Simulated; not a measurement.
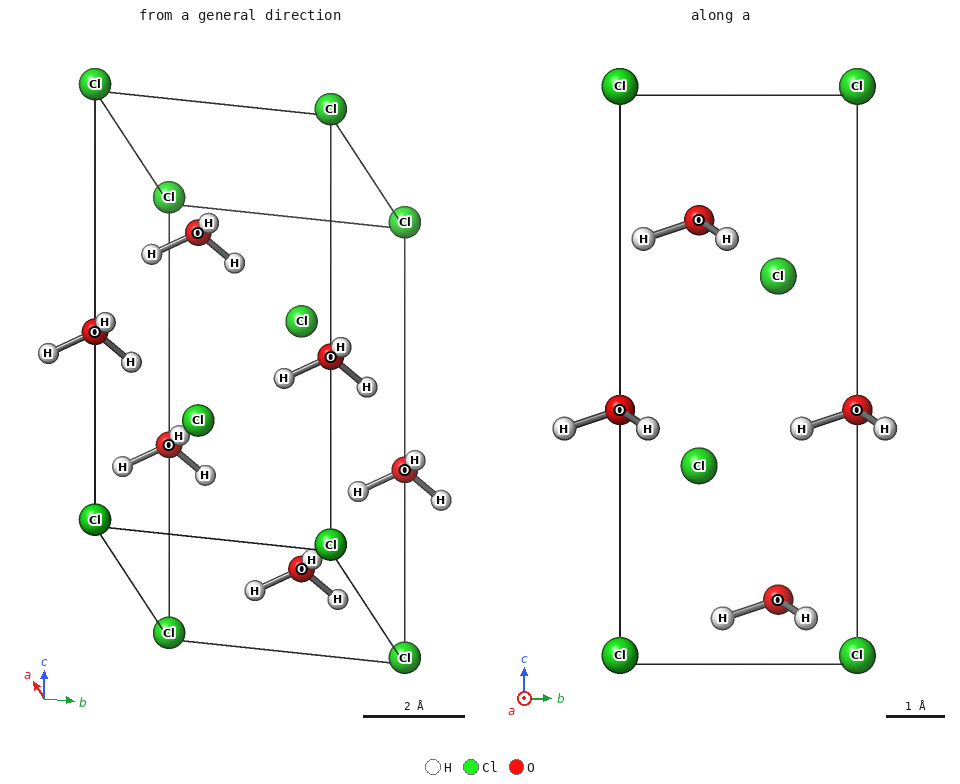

We look at a ball-and-stick model of the crystal from a general direction and along the a axis. Thin lines show the conventional unit cell, with boundary atoms drawn in all their periodic places. Finite groups of bonded atoms are drawn whole.

A stick is drawn for H–O up to 1.27 Å (cut-off distances).

Question: Which compound is drawn?

Answer: H₃ClO. The cell holds 9 H, 3 Cl, 3 O, counting shared atoms by their share.

Question: Give the space group.

Answer: R3m (No. 160), with H on 9b, Cl on 3a and O on 3a.

Question: What is the coordination of H?

Answer: One O at about 1.0 Å.

Origin of the cell: a structure listed in the Materials Project. The cell was then strained or its atoms displaced on purpose. It was the input of a calculation with the program.

Cost: the PBEsol single point behind this (5 atoms in its input) took 2.2 s of wall time on one thread (processor not recorded). The program was a development build.
